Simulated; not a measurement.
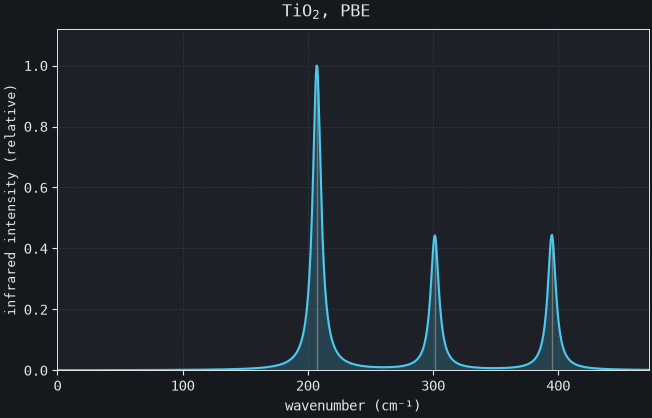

Plotted: infrared spectrum of the zone-centre phonons for TiO₂, space group I4_1/amd (No. 141). Lines are broadened by Lorentzians of 8 cm⁻¹ full width; the spectrum is scaled to its strongest line. These are zero-field (TO) frequencies; inactive modes don't show.

Structure:
```cif
data_structure
_symmetry_space_group_name_H-M 'P 1'
_symmetry_Int_Tables_number 1
_cell_length_a 5.5444
_cell_length_b 5.5444
_cell_length_c 5.5444
_cell_angle_alpha 139.931
_cell_angle_beta 139.931
_cell_angle_gamma 57.958
_cell_volume 69.99
loop_
_atom_site_label
_atom_site_type_symbol
_atom_site_fract_x
_atom_site_fract_y
_atom_site_fract_z
_atom_site_occupancy
Ti1 Ti 0.00000 0.00000 0.00000 1
Ti2 Ti 0.75000 0.25000 0.50000 1
O1 O 0.20646 0.20646 0.00000 1
O2 O 0.95646 0.45646 0.50000 1
O3 O 0.54354 0.04354 0.50000 1
O4 O 0.79354 0.79354 0.00000 1
```

How it was computed, with an electronic-structure code: infrared-active and silent optical phonons at the zone centre of an insulator with atoms at rest in the given cell, intensity summed over the level, zero macroscopic field, imaginary frequencies are negative; PAW. Level: PBE, no spin polarisation.

- wave cutoff: 420 eV
- k mesh: 10×10×10
- occupations: fixed
- pressure: 0 GPa

Which are the strongest infrared lines?

The strongest infrared line is at 207.2 cm⁻¹, followed by 394.9 (44 % of it) and 301.4 (44 % of it).

Limits of the calculation: response not fully shown to be converged on the k mesh.
